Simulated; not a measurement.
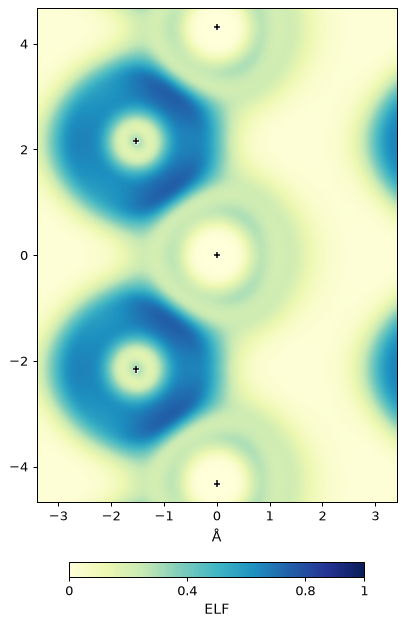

The ELF on a plane through atoms (crosses mark nuclei in the plane).

Level of theory: DFT PBE+D3(BJ), scalar-relativistic, plane waves, PAW.

Candidates:
A. In3As3H2 (slab), a = 8.64 Å, b = 6.11 Å, c = 21.75 Å, α = 90.00°, β = 90.00°, γ = 90.00°. Relaxed with some atoms or directions held in place (force components of up to 0.6 eV/Å remain).
B. InAs, a = 6.11 Å, b = 6.11 Å, c = 6.11 Å, α = 90.00°, β = 90.00°, γ = 90.00°. Space group F-43m.
C. WS2, a = 3.10 Å, b = 3.10 Å, c = 11.46 Å, α = 90.00°, β = 90.00°, γ = 120.00°. Space group P6₃/mmc; a structure from a database of computed crystals, not necessarily the ambient phase; changed on purpose from its base cell (volume × 0.91, shape and atoms relaxed); computed pressure about 7 GPa in this cell.

### Which system is this?

Candidate B: InAs on the (011) plane of the conventional cell, which holds In and As. In–As (2.65 Å): the ELF peaks at about 0.75 between the atoms.

Cost: 3 timed runs behind this (inputs of 2 to 16 atoms) took 4.5 s to 2.3 min of wall time each, on 1 to 8 threads of various AMD EPYC, Arm Neoverse and Intel Xeon processors. The hosts were shared with other jobs. The program was a development build.
